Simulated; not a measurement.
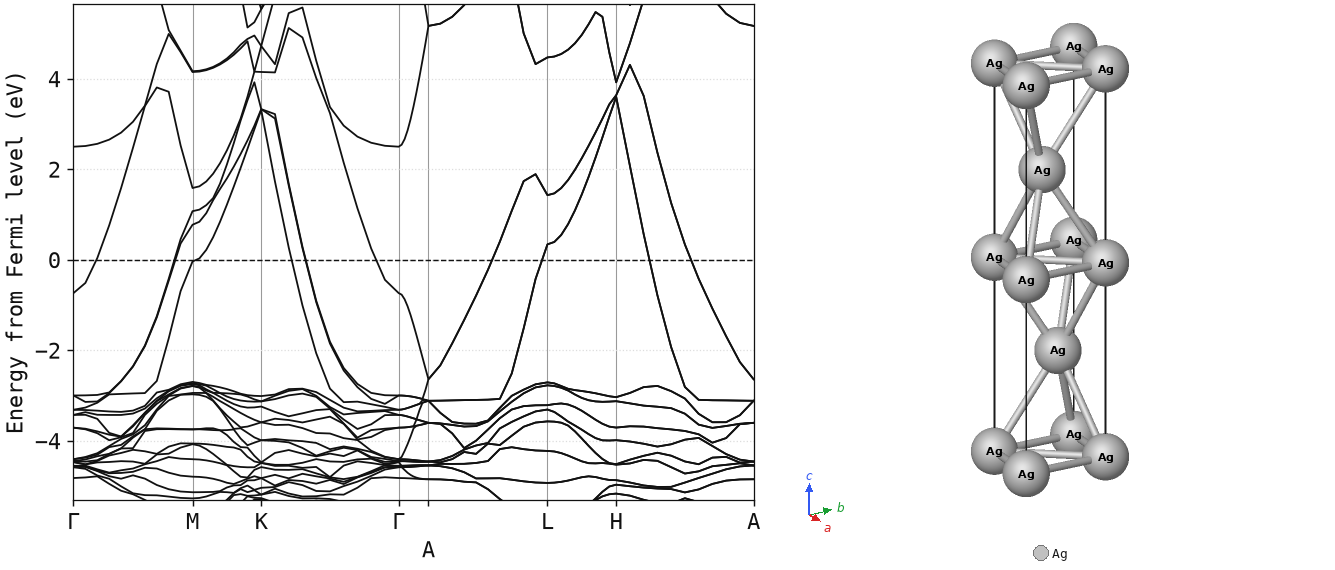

Band structure, beside the structure. Energies are counted from the Fermi level. The path runs straight from each named point to the next.

System: Ag, space group P6_3/mmc (No. 194), 4 atoms in the cell.

```cif
data_structure
_symmetry_space_group_name_H-M 'P 1'
_symmetry_Int_Tables_number 1
_cell_length_a 2.8862
_cell_length_b 2.8862
_cell_length_c 10.0000
_cell_angle_alpha 90.000
_cell_angle_beta 90.000
_cell_angle_gamma 120.000
_cell_volume 72.14
loop_
_atom_site_label
_atom_site_type_symbol
_atom_site_fract_x
_atom_site_fract_y
_atom_site_fract_z
_atom_site_occupancy
Ag1 Ag 0.00000 0.00000 0.50000 1
Ag2 Ag 0.00000 0.00000 0.00000 1
Ag3 Ag 0.66667 0.33333 0.75000 1
Ag4 Ag 0.33333 0.66667 0.25000 1
```

PBEsol, all-electron LAPW, no spin polarisation, no spin-orbit coupling, 11×11×3 k mesh, Fermi-Dirac smearing of 0.05 eV.

Question: Does this material conduct, going by its bands?

Answer: A metal: 4 bands cross the Fermi level along this path.

Question: Which levels at K lie nearest to the Fermi level?

Answer: At K the nearest levels lie 3.01 eV below and 3.31 eV above the Fermi level.

The cell is at −7 GPa in this functional. This isn't the form of Ag at room conditions, which is fcc. Bands are joined in order of energy, so crossings between the computed points show as kinks or gaps.

Time and hardware: the PBEsol band structure behind this (4 atoms in its input) took 24 s of wall time on 2 threads of Arm Neoverse V2, with a peak memory of 0.42 GiB. Launch command: `dft run input.yaml --threads 2 --pin off --max-ram 8192MiB --backend cpu --events-out ev --progress --plain --runs-dir out`. The host was shared, so the time is rough. The program was a development build.
